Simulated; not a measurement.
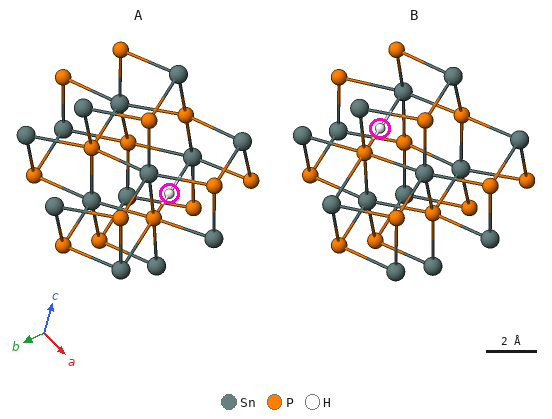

The two relaxed end points of a path for a defect cell of composition Sn8P8H (17 atoms in the cell). Style: ball-and-stick. Shown: the atoms within 5.5 Å of the middle of the path, from a free direction. The moving atom is ringed, with any periodic copies. Bonds to atoms that aren't drawn are left out.

Theory: DFT PBE, scalar-relativistic, plane waves, PAW.

The input:
```yaml
crystal:
  lattice:
    - [0.0, 7.7315784409, 0.0]
    - [7.7315784409, 0.0, 0.0]
    - [-3.8657892205, -3.8657892205, -6.1044293252]
  atoms:
    - { symbol: Sn, position: [0.0568083527, 0.056844834, 0.1133764075] }
    - { symbol: Sn, position: [-0.0009046018, 0.4991342456, -0.0020421427] }
    - { symbol: Sn, position: [0.4991081618, -0.0008417697, -0.0020279412] }
    - { symbol: Sn, position: [0.0010422009, 0.0010897446, 0.5037531962] }
    - { symbol: Sn, position: [0.5079993407, 0.5079663821, 0.0157048333] }
    - { symbol: Sn, position: [0.0009898447, 0.5030867679, 0.5037585219] }
    - { symbol: Sn, position: [0.5031543084, 0.0010219949, 0.5038735844] }
    - { symbol: Sn, position: [0.5030567203, 0.5031162798, 0.5037022049] }
    - { symbol: P, position: [0.2836343377, 0.2835195917, 0.5667406803] }
    - { symbol: P, position: [0.284245775, 0.7842757081, 0.5681893269] }
    - { symbol: P, position: [0.7841834597, 0.2842509734, 0.5681613366] }
    - { symbol: P, position: [0.2854723237, 0.2855205532, 0.0701546984] }
    - { symbol: P, position: [0.7598483809, 0.7597658162, 0.5192400576] }
    - { symbol: P, position: [0.2856388008, 0.7849780051, 0.0703163102] }
    - { symbol: P, position: [0.7850101553, 0.2854502514, 0.0701707147] }
    - { symbol: P, position: [0.7849079404, 0.7849649823, 0.0701617239] }
    - { symbol: H, position: [0.8795031333, -0.120889411, 0.7584569746] }
basis:
  ecutwfc: 420
  xc_grid: 2
kpoints:
  mp_grid: { grid: [4, 4, 4], shift: [0.0, 0.0, 0.0] }
hamiltonian:
  xc: pbe
scf:
  occupations: { method: gaussian, width: 0.1 }
output:
  forces: true
neb:
  images: 5
  f_tol: 0.05
  max_iterations: 70
  order_check: false
  final_atoms:
    - { symbol: Sn, position: [-0.0008918382, -0.0008417697, -0.0020279412] }
    - { symbol: Sn, position: [0.0079993407, 0.5079663821, 0.0157048333] }
    - { symbol: Sn, position: [0.5568083527, 0.056844834, 0.1133764075] }
    - { symbol: Sn, position: [0.0031543084, 0.0010219949, 0.5038735844] }
    - { symbol: Sn, position: [0.4990953982, 0.4991342456, -0.0020421427] }
    - { symbol: Sn, position: [0.0030567203, 0.5031162798, 0.5037022049] }
    - { symbol: Sn, position: [0.5010422009, 0.0010897446, 0.5037531962] }
    - { symbol: Sn, position: [0.5009898447, 0.5030867679, 0.5037585219] }
    - { symbol: P, position: [0.2841834597, 0.2842509734, 0.5681613366] }
    - { symbol: P, position: [0.2598483809, 0.7597658162, 0.5192400576] }
    - { symbol: P, position: [0.7836343377, 0.2835195917, 0.5667406803] }
    - { symbol: P, position: [0.2850101553, 0.2854502514, 0.0701707147] }
    - { symbol: P, position: [0.784245775, 0.7842757081, 0.5681893269] }
    - { symbol: P, position: [0.2849079404, 0.7849649823, 0.0701617239] }
    - { symbol: P, position: [0.7854723237, 0.2855205532, 0.0701546984] }
    - { symbol: P, position: [0.7856388008, 0.7849780051, 0.0703163102] }
    - { symbol: H, position: [0.3795031333, -0.120889411, 0.7584569746] }
```

Launched with:
```bash
dft run input.yaml --threads 4 --pin off --max-ram 8192MiB --backend cpu --events-out ev --progress --plain --runs-dir out
```

Q: What barrier does the band find between them, and by what path?

A: The two ends have the same energy, and the highest point, image 3, lies 0.72 eV above the start. The H atom travels furthest, 3.87 Å from end to end, along −a, on a path that bends up to 0.50 Å away from the straight line. At the highest image its nearest neighbour (P) is 1.77 Å away, against 1.46 Å at the start, and the surrounding atoms stand up to 0.40 Å off the mean of their end positions. Breaking: H–P (1.46 → 4.04 Å). Forming: H–P (4.04 → 1.46 Å). The band converged in 8 iterations. The largest component of the band force went from 1.1 to 0.036 eV/Å. The climbing image converged on the top of the path. Its curvatures weren't checked.

Energies of the converged images:

```csv
image,path (Å),E (eV)
0,0.00,0.000
1,0.80,0.187
2,1.60,0.541
3,2.39,0.719
4,3.19,0.540
5,3.99,0.189
6,4.79,0.000
```

The geometry at the top of the path:

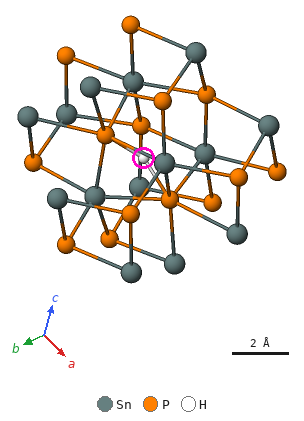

Limits of the set-up: the periodic images lie only 7.7 Å apart, so the values are limited by the cell's size.

The run took 18 min on 4 threads of Intel(R) Xeon(R) Platinum 8488C (Sapphire Rapids), with other jobs on the host, peak memory 5 GiB.
